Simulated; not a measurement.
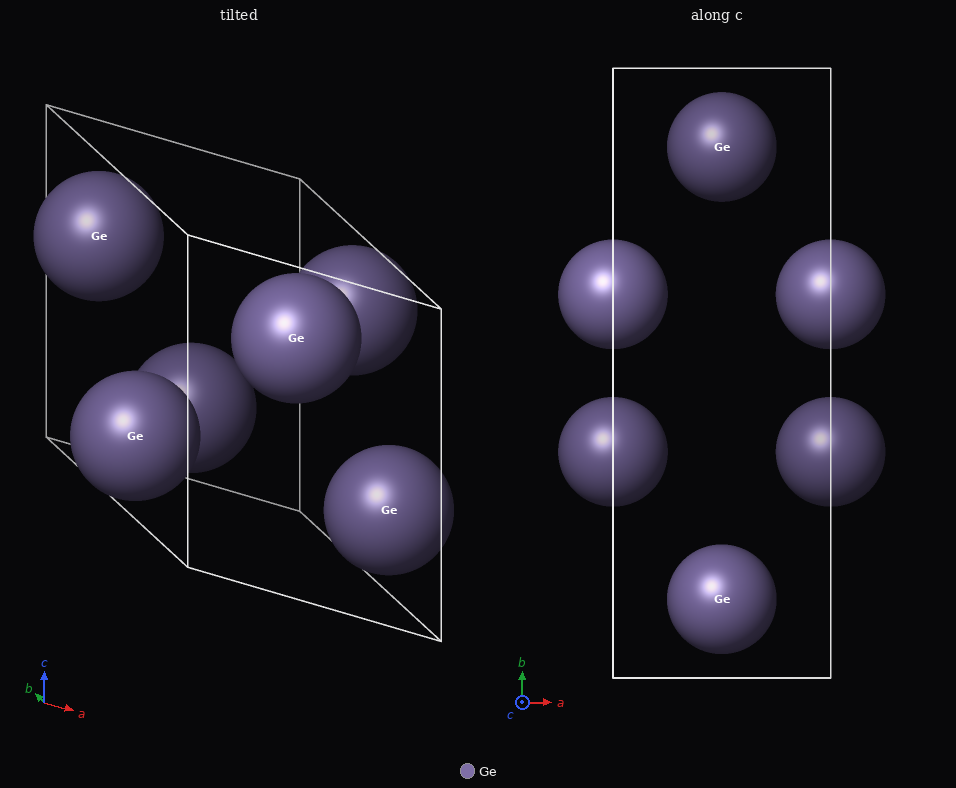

Figure: spheres-only view slightly off an axis and along the c axis. The parallelepiped is the conventional unit cell.

### How many atoms does the cell contain?

4 (germanium), counting shared atoms by their share.

### What lattice type does the structure have?

Base-centred monoclinic.

### Give the space group.

C2/c (No. 15), with Ge on 4e.

The model was built from a structure listed in the Materials Project. The cell was then strained or its atoms displaced on purpose. An electronic-structure calculation with the program was run on it.

Timing: the PBE single point behind this (2 atoms in its input) took 55 s of wall time on one thread (processor not recorded). The program was a development build.
